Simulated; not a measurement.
Sr₂TiO₄

```
Sr Ti O
1.0
     3.87732    0.00000    0.00000
     0.00000    3.87732    0.00000
     0.00000    0.00000   12.57832
Sr Ti O
4 2 8
Direct
  0.00000 0.00000 0.35500
  0.50000 0.50000 0.85500
  0.00000 0.00000 0.64500
  0.50000 0.50000 0.14500
  0.00000 0.00000 0.00000
  0.50000 0.50000 0.50000
  0.00000 0.50000 0.00000
  0.50000 0.00000 0.50000
  0.50000 0.00000 0.00000
  0.00000 0.50000 0.50000
  0.00000 0.00000 0.15200
  0.50000 0.50000 0.65200
  0.00000 0.00000 0.84800
  0.50000 0.50000 0.34800
```

Space group I4/mmm; not relaxed (largest force 1.6 eV/Å); computed pressure about 3 GPa in this cell; the program warned that no starting moments were given; spin-polarised, but the moments vanished.

These are results of an electronic-structure code, DFT, PAW plane waves, r2SCAN, not measurements.

### What can the converged electron localisation function tell about the bonding?

Ti–O (1.94 Å): the ELF peaks at about 0.80 in the valence shell of O, 0.6 Å from its nucleus, and is about 0.20 at the midpoint (no localised pair shows between them).
Sr–O (2.55 Å): the ELF is about 0.05 at the midpoint; an ionic contact with no shared pair.
Sr–O (2.66 Å): the ELF is about 0.05 at the midpoint (a largely ionic contact).

### Which way does charge flow, and how much by Bader's partition?

Electrons move from Sr and Ti towards O. Bader charges: Sr +1.59, Ti +2.33 and O −1.41 to −1.34 e.

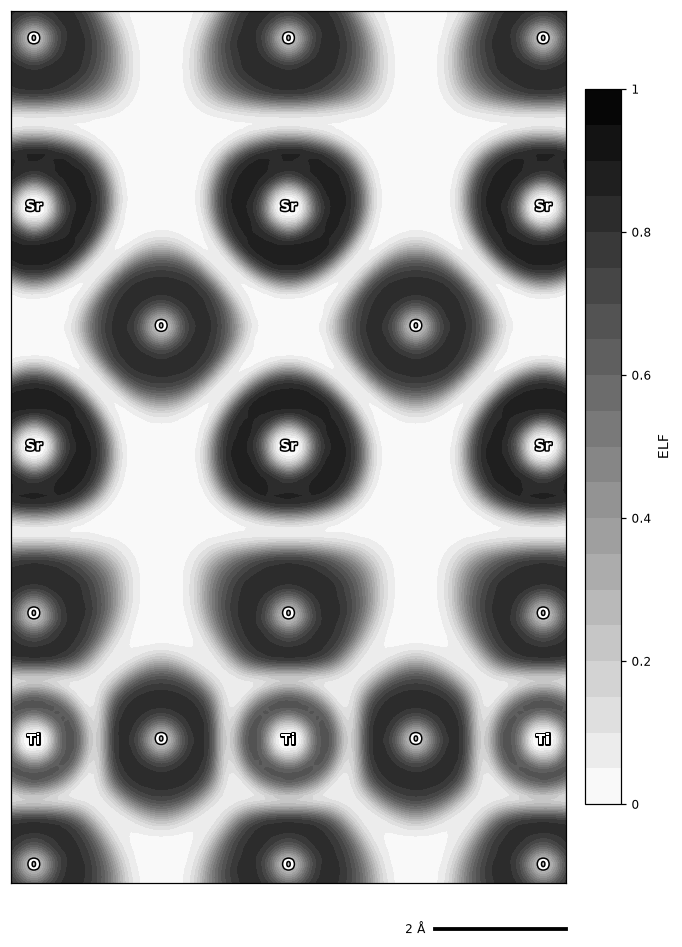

Computed electron localisation function on the (010) plane of the conventional cell. 

Core electrons are frozen (PAW), and the valence fields are smoothed inside the atomic spheres.

Cost: the run behind this (7 atoms in its input) needed 2.9 min of wall time on one thread (processor not recorded). The program was a development build.
